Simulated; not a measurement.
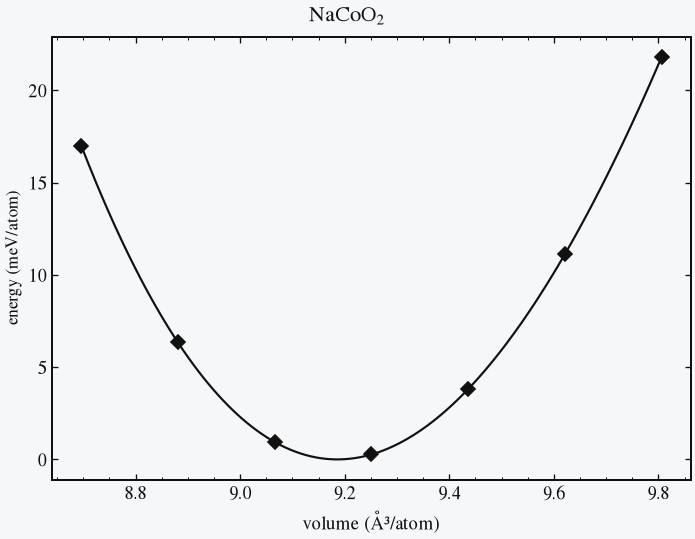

The picture above shows the energy against volume for NaCoO₂, space group R-3m (No. 166).

Structure:
```cif
data_structure
_symmetry_space_group_name_H-M 'P 1'
_symmetry_Int_Tables_number 1
_cell_length_a 5.4088
_cell_length_b 5.4088
_cell_length_c 5.4088
_cell_angle_alpha 30.895
_cell_angle_beta 30.895
_cell_angle_gamma 30.895
_cell_volume 37.00
loop_
_atom_site_label
_atom_site_type_symbol
_atom_site_fract_x
_atom_site_fract_y
_atom_site_fract_z
_atom_site_occupancy
Co1 Co 0.50000 0.50000 0.50000 1
Na1 Na 0.00000 0.00000 0.00000 1
O1 O 0.76941 0.76941 0.76941 1
O2 O 0.23059 0.23059 0.23059 1
```

Calculation: all-electron LAPW DFT, collinear spins; energies at scaled volumes of the given cell, shape and fractions fixed, counted from the fit's minimum, third-order Birch-Murnaghan fit. Level: PBEsol, collinear spin.

```json
{"setting": "k mesh", "value": "11×11×11"}
{"setting": "occupations", "value": "Fermi–Dirac"}
{"setting": "smearing width", "value": "0.05 eV"}
{"setting": "potentials", "value": "all electron LAPW, scalar relativistic"}
{"setting": "program settings", "value": "basis error eV/atom 0.001"}
```

From this curve and the settings, what does the calculation give for the pressure at the same points?

The pressure falls from 11.71 GPa at volume 8.6960 Å³/atom to −10.60 GPa at 9.8062 Å³/atom, and changes sign near 9.19 Å³/atom.

```
volume (Å³/atom)  pressure (GPa)
          8.6960           11.71
          8.8811            6.87
          9.0661            2.55
          9.2511           -1.31
          9.4361           -4.76
          9.6211           -7.85
          9.8062          -10.60
```

Note: the program warns: seeded moment not kept; shape and atomic fractions are frozen while scaling, which makes layered, chain and framework solids too stiff.

Run time: the PBEsol equation of state behind this (4 atoms in its input) needed 8.2 min of wall time on 4 threads of Arm Neoverse V1. The host was shared, so the time is rough. The program was a development build.
